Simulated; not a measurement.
A series of calculations on Ta2Si

## 1. Scan

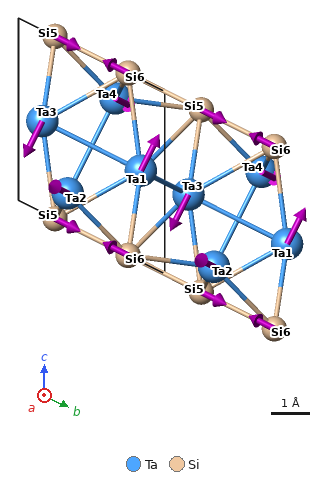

Energy scan for solid Ta$_{2}$Si (I4/mcm), in which a normal mode at the zone centre is frozen in with the cell fixed, the amplitude being the largest displacement of an atom. The picture shows the reference cell. The purple arrows give the direction of positive displacement. A ball-and-stick model of the cell of the calculation, repeated 2 × 2 × 1 with one cell outlined, seen along the a axis.

The calculation used DFT PBEsol, scalar-relativistic, plane waves, PAW. Settings: plane-wave cutoff 420 eV; k-point mesh 12 × 12 × 12; occupations gaussian; smearing width 0.15 eV; no spin polarisation. Energies (free energies at the smearing named) are counted from the relaxed crystal.

Input file:
```yaml
crystal:
  lattice:
    - [-3.0683767195, 3.0683767195, 2.5198993614]
    - [3.0683767195, -3.0683767195, 2.5198993614]
    - [3.0683767195, 3.0683767195, -2.5198993614]
  atoms:
    - { symbol: Ta, position: [0.6630661939, 0.8369338061, 0.5] }
    - { symbol: Ta, position: [0.8369338061, 0.3369338061, 0.1738676123] }
    - { symbol: Ta, position: [0.3369338061, 0.1630661939, 0.5] }
    - { symbol: Ta, position: [0.1630661939, 0.6630661939, 0.8261323877] }
    - { symbol: Si, position: [0.25, 0.25, 0.0] }
    - { symbol: Si, position: [0.75, 0.75, 0.0] }
basis:
  ecutwfc: 420
kpoints:
  mp_grid: { grid: [12, 12, 12] }
hamiltonian:
  xc: pbesol
scf:
  occupations: { method: gaussian, width: 0.15 }
output:
  forces: true
  stress: true
  eigenvalues: true
```

Command:
```bash
dft run input.yaml --threads 2 --pin off --max-ram 5120MiB --backend cpu --events-out ev --progress --plain --runs-dir out
```

Q: Predict the energy profile (the amplitude: −0.3000, −0.2250, −0.1500, −0.0750, 0.0000, 0.0375, 0.0750, 0.1125, 0.1500, 0.1875, 0.2250, 0.2625, 0.3000 Å).

A:
| largest displacement (Å) | E − E(ref) (eV/cell) |
| --- | --- |
| −0.3000 | 2.31 |
| −0.2250 | 1.15 |
| −0.1500 | 0.45 |
| −0.0750 | 0.10 |
| 0.0000 | 0.00 |
| 0.0375 | 0.02 |
| 0.0750 | 0.10 |
| 0.1125 | 0.24 |
| 0.1500 | 0.45 |
| 0.1875 | 0.74 |
| 0.2250 | 1.15 |
| 0.2625 | 1.66 |
| 0.3000 | 2.31 |

Points that are alike by symmetry were computed once.

The harmonic wavenumber of the mode is 110 cm⁻¹, a stable vibration. The lowest computed point lies at the amplitude 0.00 Å (0.00 eV/cell). The end points stand at 2.31 eV/cell (−0.30 Å) and 2.31 eV/cell (0.30 Å). The well is symmetric. At the highest point the shortest interatomic distance is 2.03 Å, against 2.52 Å in the reference. The distortion takes the space group from I4/mcm to I4/m.

As a plot (hollow markers are points alike by symmetry):

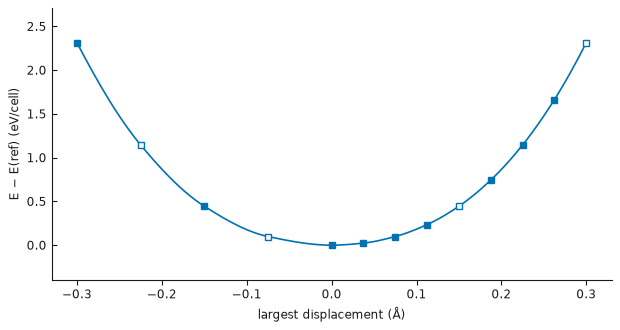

## 2. Energy map

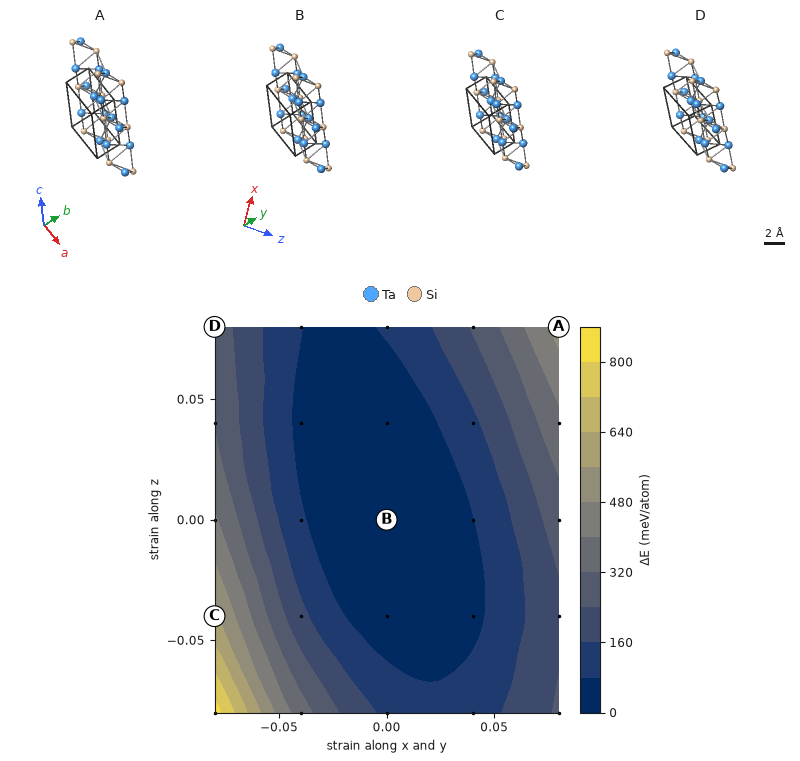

A scan of crystalline Ta2Si (I4/mcm): the cell is strained equally along x and y and separately along z, with the atoms kept at their fractional coordinates. x, y and z are the Cartesian axes of the input. The map is interpolated between the computed points (dots). The lettered frames are marked on it. A ball-and-stick model of the cell of the calculation, repeated 2 × 1 × 2 with one cell outlined, seen slightly off an axis.

The calculation used DFT PBEsol, scalar-relativistic, plane waves, PAW. Settings: plane-wave cutoff 420 eV; k-point mesh 12 × 12 × 12; occupations gaussian; smearing width 0.15 eV; no spin polarisation. Energies (free energies at the smearing named) are counted from the relaxed crystal.

What does the map show?

In pairs of (strain along x and y; strain along z): the lowest computed point lies at (0.000, 0.000) (0 meV/atom), the highest at (−0.080, −0.080) (835 meV/atom). The valley is tilted: raising the in-plane strain is made harder by raising the strain along z. Over the ranges scanned the energy rises more along the first axis, the in-plane strain. The pressure runs from −32.5 GPa at (0.080, 0.080) to 94.0 GPa at (−0.080, −0.080). The frames lie at A (0.080, 0.080): 510 meV/atom, B (0.000, 0.000): 0 meV/atom, C (−0.080, −0.040): 577 meV/atom, D (−0.080, 0.080): 283 meV/atom.

## 3. Vibrations

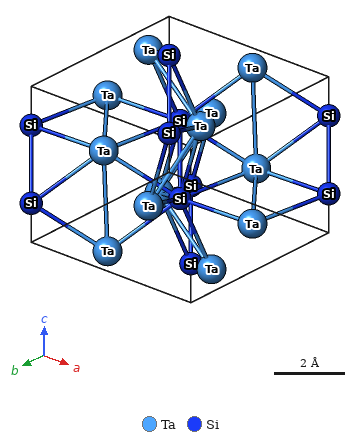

Phonons of a crystal of Ta2Si, space group I4/mcm (No. 140), at the zone centre. Style: ball-and-stick. Shown: the conventional cell (2 times the calculation's cell), from a free direction. Lengths and directions refer to the drawn axes.

All numbers below come from DFT LDA, scalar-relativistic, plane waves, PAW.

Input
```yaml
crystal:
  lattice:
    - [-3.0467380325, 3.0467380325, 2.5052582537]
    - [3.0467380325, -3.0467380325, 2.5052582537]
    - [3.0467380325, 3.0467380325, -2.5052582537]
  atoms:
    - { symbol: Ta, position: [0.6624259646, 0.8375740354, 0.5] }
    - { symbol: Ta, position: [0.8375740354, 0.3375740354, 0.1751480709] }
    - { symbol: Ta, position: [0.3375740354, 0.1624259646, 0.5] }
    - { symbol: Ta, position: [0.1624259646, 0.6624259646, 0.8248519291] }
    - { symbol: Si, position: [0.25, 0.25, 0.0] }
    - { symbol: Si, position: [0.75, 0.75, 0.0] }
basis:
  ecutwfc: 420
kpoints:
  mp_grid: { grid: [10, 10, 10] }
hamiltonian:
  xc: lda
scf:
  occupations: { method: fermi_dirac, width: 0.15 }
output:
  eigenvalues: true
phonons:
  method: dfpt
  eigenvectors: true
```

Run as
```bash
dft run input.yaml --threads 2 --pin off --max-ram 7168MiB --backend cpu --events-out ev --progress --plain --runs-dir out
```

The frequencies depend somewhat on the k-mesh and the smearing.

### List the optical modes.

The calculation's cell holds 6 atoms, so there are 15 optical modes, in 10 levels. No level is unstable.

```tsv
level	symmetry	frequency (cm⁻¹)	activity
1	A₂g	113	silent
2	E_u	115	infrared-active
3	E_g	117	Raman-active
4	B₁u	158	silent
5	two close modes	166	not assigned
6	B₁g	168	Raman-active
7	A₂u	313	infrared-active
8	E_g	406	Raman-active
9	E_u	425	infrared-active
10	A₂g	439	silent
```

In this calculation the crystal has no gap, so free carriers would screen its infrared response.

The displacement patterns (one member of each degenerate set), 6 of the levels:

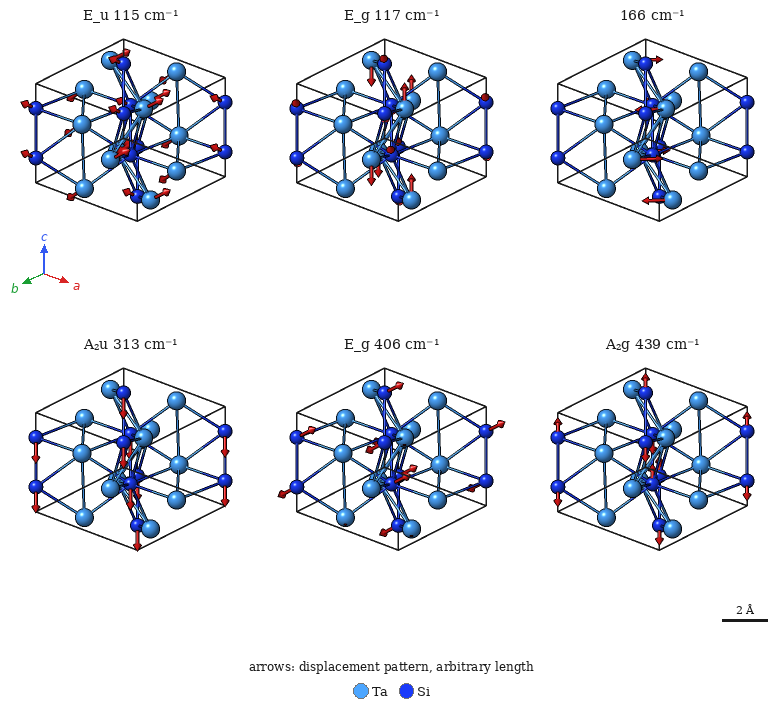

## 4. Vibrations

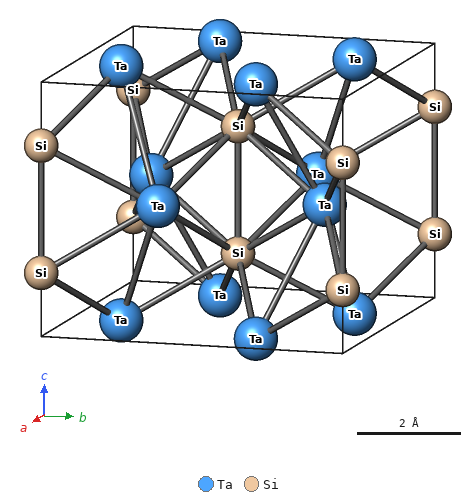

Phonons of solid Ta2Si, at the zone centre. A ball-and-stick model of the conventional cell (2 times the calculation's cell), seen slightly off an axis. Lengths and directions refer to the drawn axes.

Level of theory: DFT PBEsol, scalar-relativistic, plane waves, PAW. (plane-wave cutoff 420 eV; k-point mesh 10 × 10 × 10; occupations fermi dirac; smearing width 0.15 eV; no spin polarisation)

The frequencies depend somewhat on the k-mesh and the smearing.

Which optical modes does it have, at what frequencies, and is it stable there?

Answer. The calculation's cell holds 6 atoms, so there are 15 optical modes, in 10 levels. No level is unstable.

```csv
level,symmetry,frequency (cm⁻¹),activity
1,A₂g,112,silent
2,E_u,115,infrared-active
3,E_g,119,Raman-active
4,B₁u,157,silent
5,two close modes,166,not assigned
6,B₁g,167,Raman-active
7,A₂u,310,infrared-active
8,E_g,402,Raman-active
9,E_u,420,infrared-active
10,A₂g,436,silent
```

In this calculation the crystal has no gap, so free carriers would screen its infrared response.

The modes drawn as arrows (one member of each degenerate set), 6 of the levels:

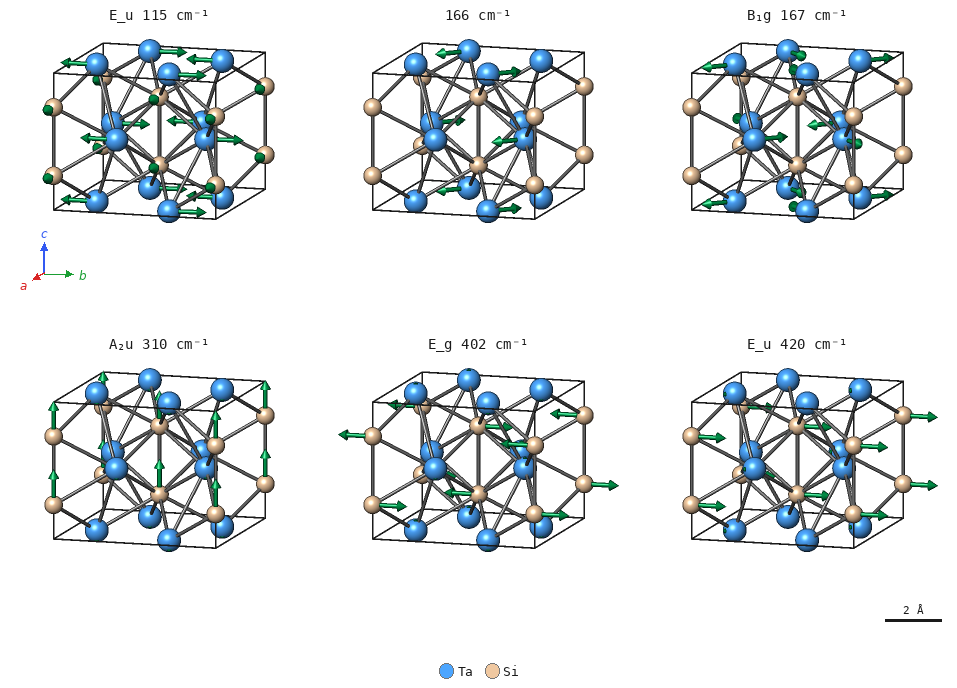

## 5. Softest mode

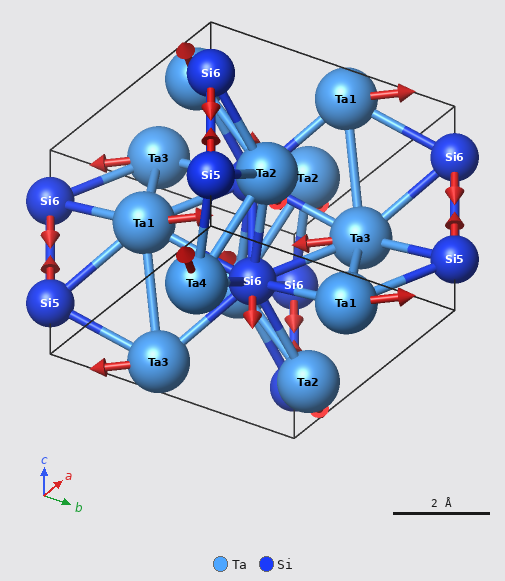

The lowest optical mode of crystalline Ta₂Si, space group I4/mcm (No. 140), at the zone centre. The red arrows give the relative displacements of the atoms. The picture is a ball-and-stick view of the conventional cell (2 times the calculation's cell), seen from a free direction. Lengths and directions refer to the drawn axes.

All numbers below come from an electronic-structure code, DFT PBEsol, scalar-relativistic, plane waves, PAW. Settings: plane-wave cutoff 420 eV; k-point mesh 12 × 12 × 12; occupations gaussian; smearing width 0.15 eV; no spin polarisation.

Is the structure stable against all modes at this point?

Answer. Yes: this softest mode has a real frequency, and so have all others here. That speaks for this wave vector alone: the rest of the zone isn't judged here. This is the A₂g mode at 110 cm⁻¹, the lowest optical level, silent by symmetry (neither infrared- nor Raman-active). Atoms of one kind move against one another, with no net shift of any sublattice; it stretches short Si–Si bonds (2.52 Å); the kinetic energy is shared as Ta 95 %, Si 5 %.

## 6. Softest mode

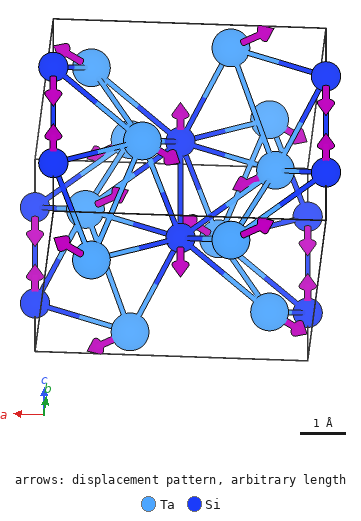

The lowest optical mode of solid Ta2Si at 0.98 times its rest volume, space group I4/mcm (No. 140), at the zone centre. Displacements are drawn as purple arrows; their common scale and sign are arbitrary. Style: ball-and-stick. Shown: the conventional cell (2 times the calculation's cell), from a free direction. Lengths and directions refer to the drawn axes.

All numbers below come from DFT PBEsol, scalar-relativistic, plane waves, PAW. Settings: plane-wave cutoff 420 eV; k-point mesh 10 × 10 × 10; occupations fermi dirac; smearing width 0.15 eV; no spin polarisation.

The frequencies depend somewhat on the k-mesh and the smearing.

**Is the structure stable against all modes at this point?**

Yes: this softest mode has a real frequency, and so have all others here. That speaks for this wave vector alone: the rest of the zone isn't judged here. This is the A₂g mode at 3.49 THz, the lowest optical level, silent by symmetry (neither infrared- nor Raman-active). Atoms of one kind move against one another, with no net shift of any sublattice; it stretches short Si–Si bonds (2.50 Å); the kinetic energy is shared as Ta 95 %, Si 5 %.

Wall time of the runs, where recorded: PBEsol single point (33 runs, 6 atoms), 3.4 to 9 s each; LDA phonon run, 8.9 min; PBEsol phonon run (3 runs), 1.8 to 18 min each. They ran on 2 threads of various AMD EPYC processors. This isn't a like-for-like benchmark. The hosts were shared with other jobs. The program was a development build.
